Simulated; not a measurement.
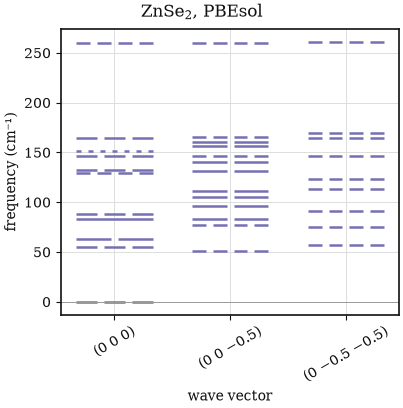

Plotted: phonon frequencies at several wave vectors (in fractions of the reciprocal vectors of the given cell) for ZnSe₂, space group Pa-3 (No. 205). Imaginary frequencies are drawn as negative.

Structure:
```yaml
crystal:
  lattice:
    - [6.23885, 0.00000, 0.00000]
    - [0.00000, 6.23885, 0.00000]
    - [0.00000, 0.00000, 6.23885]
  atoms:
    - { symbol: Zn, position: [0.50000, 0.50000, 0.00000] }
    - { symbol: Zn, position: [0.50000, 0.00000, 0.50000] }
    - { symbol: Zn, position: [0.00000, 0.50000, 0.50000] }
    - { symbol: Zn, position: [0.00000, 0.00000, 0.00000] }
    - { symbol: Se, position: [0.10997, 0.89003, 0.39003] }
    - { symbol: Se, position: [0.89003, 0.39003, 0.10997] }
    - { symbol: Se, position: [0.39003, 0.10997, 0.89003] }
    - { symbol: Se, position: [0.60997, 0.60997, 0.60997] }
    - { symbol: Se, position: [0.89003, 0.10997, 0.60997] }
    - { symbol: Se, position: [0.10997, 0.60997, 0.89003] }
    - { symbol: Se, position: [0.60997, 0.89003, 0.10997] }
    - { symbol: Se, position: [0.39003, 0.39003, 0.39003] }
```

How it was computed, with an electronic-structure code: harmonic phonon frequencies at the irreducible points of a q mesh with atoms at rest in the given cell, q in fractions of the reciprocal cell vectors, no long-range term at q = 0, imaginary frequencies are negative, the first points where there are many; plane waves with PAW datasets. Level: PBEsol, no spin polarisation.

- wave cutoff: 420 eV
- k mesh: 4×4×4
- occupations: fixed
- pressure: 0 GPa
- phonon method: linear response
- q mesh: 2×2×2

**What do the frequencies say about stability?**

No frequency is imaginary, so the structure is stable to these displacements at the wave vectors computed.

**What is the highest frequency?**

The highest mode among the wave vectors computed lies at 262.3 cm⁻¹, at (0 0 0) (at the zone centre itself the field of polar modes is left out).

Keep in mind: response not fully shown to be converged on the k mesh; phonon interpolation lacks quadrupole term.

Run time: the PBEsol phonon run behind this needed 8 min of wall time on 4 threads of Intel Xeon 6975P-C (Granite Rapids), with a peak memory of 6.2 GiB. Command: `dft run input.yaml --threads 4 --pin off --max-ram 12288MiB --backend cpu --events-out ev --progress --plain --runs-dir out`. The host was shared, and the program was a development build.
